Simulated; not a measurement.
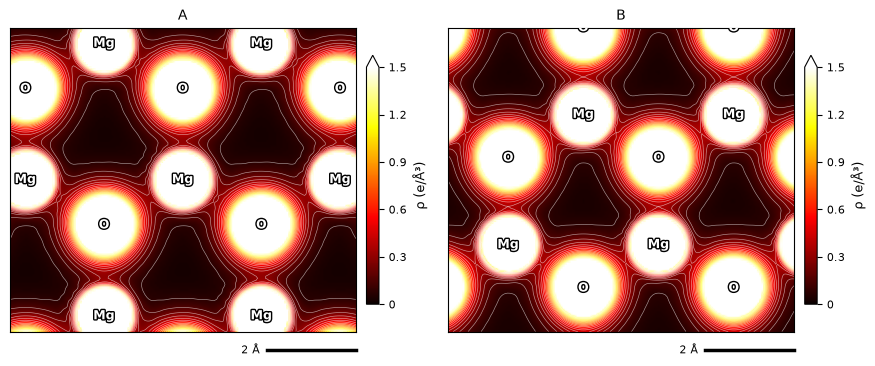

MgO. The valence electron density of two cells that differ in size and shape, on the (001) plane of each (indices in the axes of the calculation cell), at one length scale and on one colour scale; one has 10.3 and the other 11.3 Å³ an atom.

All numbers below come from DFT PBE, scalar-relativistic, plane waves, PAW.

The larger cell:

```
Mg O
1.0
     3.53867    0.00000    0.00000
    -1.76934    3.06458    0.00000
     0.00000    0.00000    4.17804
Mg O
2 2
Direct
  0.66667 0.33333 0.75000
  0.33333 0.66667 0.25000
  0.66667 0.33333 0.25000
  0.33333 0.66667 0.75000
```

The smaller cell: a = 3.382 Å, b = 3.382 Å, c = 4.178 Å, α = 90.00°, β = 90.00°, γ = 120.00°.

> Which panel shows the smaller cell, and what does the compression change?

Panel B is the smaller cell, by 9 % in volume. From the larger cell to the smaller, Mg–O goes from 2.04 to 1.95 Å, and the density at its midpoint from 0.38 to 0.47 e/Å³; the pressure goes from 0.7 to 14 GPa; the Kohn–Sham gap goes from 3.3 eV to 3.7 eV.

Of two timed runs behind this (PBE single point; inputs of 4 atoms), the shorter took 2.7 s of wall time and the longer 2.9 s, on one thread of Intel Xeon at 2.5 GHz (Skylake/Cascade Lake). The hosts were shared, so the times are rough. The program was a development build.
